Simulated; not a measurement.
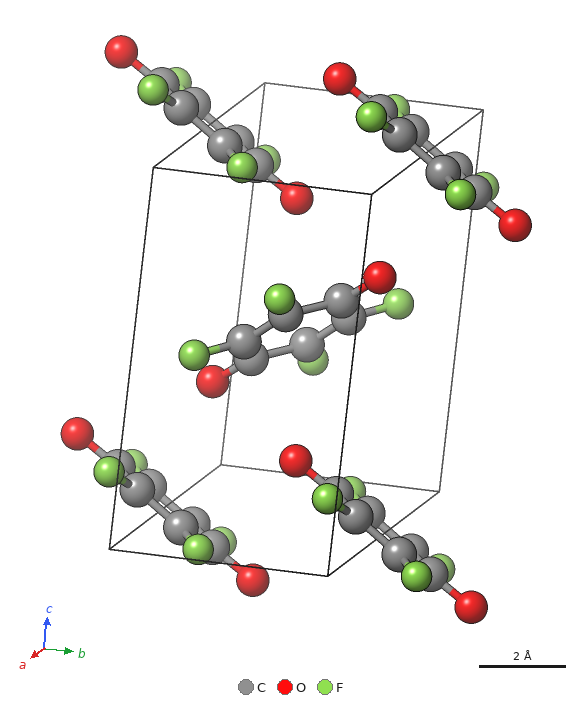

This ball-and-stick model is shown slightly off an axis. The wireframe shows the conventional unit cell. Finite groups of bonded atoms are drawn whole.

Cell parameters: a = 6.97 Å, b = 5.51 Å, c = 8.99 Å, α = 90.00°, β = 107.78°, γ = 90.00°.

Treated as bonds: C–C up to 1.76 Å, C–F up to 1.54 Å, C–O up to 1.65 Å (cut-off distances).

The composition is C$_{3}$OF$_{2}$.

> What does the coordination shell of F look like?

One C at about 1.3 Å.

> Give the coordination environment of O.

Each O has one C at about 1.2 Å.

> Does the bonding give isolated units, chains, sheets or a framework?

The bonds build separate C6O2F4 groups.

The structure comes from a structure based on an entry of the Crystallography Open Database. It was relaxed at fixed volume with DFT PBE+D3(BJ), scalar-relativistic, plane waves, PAW.

Run time: the PBE+D3(BJ) fixed-volume relaxation behind this (24 atoms in its input) took 2.2 min of wall time on 4 threads of Intel Xeon Platinum 8375C (Ice Lake). The host was shared, and the program was a development build.
